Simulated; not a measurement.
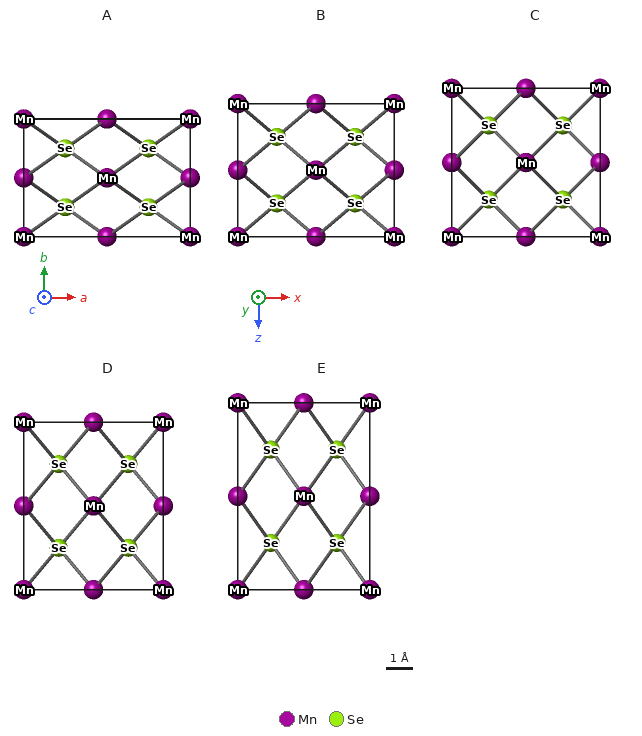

A scan of crystalline MnSe (F-43m) along one coordinate. x, y and z are the Cartesian axes of the input. The picture is a ball-and-stick view of the conventional cell (4 times the calculation's cell), seen along the c axis. Lengths and directions refer to the drawn axes.

All numbers below come from an electronic-structure code, DFT r2SCAN, scalar-relativistic, plane waves, PAW. Settings: plane-wave cutoff 500 eV; k-point mesh 12 × 12 × 12; occupations gaussian; smearing width 0.05 eV; collinear spin. Energies (free energies at the smearing named) are counted from the cell as listed in its source, which wasn't relaxed.

**Which coordinate changes from frame to frame?**

The ratio of the cell's length along z to its lengths across, counted as 1 for the reference, is changed at fixed volume (a tetragonal or Bain path), with the atoms kept at their fractional coordinates. In the frames the relative ratio is 0.707 (A), 0.85 (B), 1.00 (C), 1.20 (D), 1.414 (E). Their energies are 47.6 meV/atom, 12.3 meV/atom, 0.0 meV/atom, 35.5 meV/atom, 184.8 meV/atom.

Run times: 7 of the runs behind this (r2SCAN single point; inputs of 2 atoms) needed 61 s to 2.7 min of wall time each (median 2.1 min), on one thread of Arm Neoverse V1. The hosts were shared, so the times are rough. The program was a development build.
